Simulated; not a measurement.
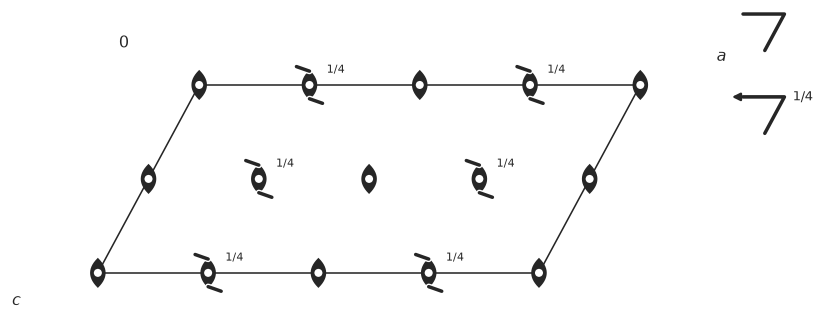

Symmetry elements of a space group, projected down b, computed from the operations of a computed or model structure of composition TiCr2Se4.

Symbols follow the International Tables: origin at the upper left, the third axis towards the viewer; heavy, dashed, dotted, dash-dotted and dash-dot-dot lines are mirror, in-plane glide, out-of-plane glide, diagonal (n; with arrows d) and double (e) glide planes seen edge on; arrows at the rim are 2 (full head) and 2₁ (half head) axes in the plane; the corner sign is a plane parallel to the page; fractions are heights. Handed screw axes carry their printed symbol instead of tails.

> Identify the space group.

C2/m (No. 12); C-centred monoclinic, point group 2/m, 8 general positions a cell.

> List the elements shown.

2₁ axes along b at (0, 1/4), (0, 3/4), (1/2, 1/4), (1/2, 3/4); 2 axes along b at (0, 0), (0, 1/2), (1/2, 0), (1/2, 1/2); inversion centres at (0, 0), (0, 1/4; b height 1/4), (0, 1/2), (0, 3/4; b height 1/4), (1/2, 0), (1/2, 1/4; b height 1/4), (1/2, 1/2), (1/2, 3/4; b height 1/4); a mirror plane normal to b at height 0; an a glide plane normal to b at height 1/4. Heights repeat every half period; positions are (c, a) fractions, modulo 1.

Time and hardware: the r2SCAN single point behind this (7 atoms in its input) was stopped at its time limit after 5.1 min of wall time on one thread of Intel Xeon 6975P-C (Granite Rapids), with a peak memory of 2.1 GiB. The host was shared, so the time is rough. The program was a development build.
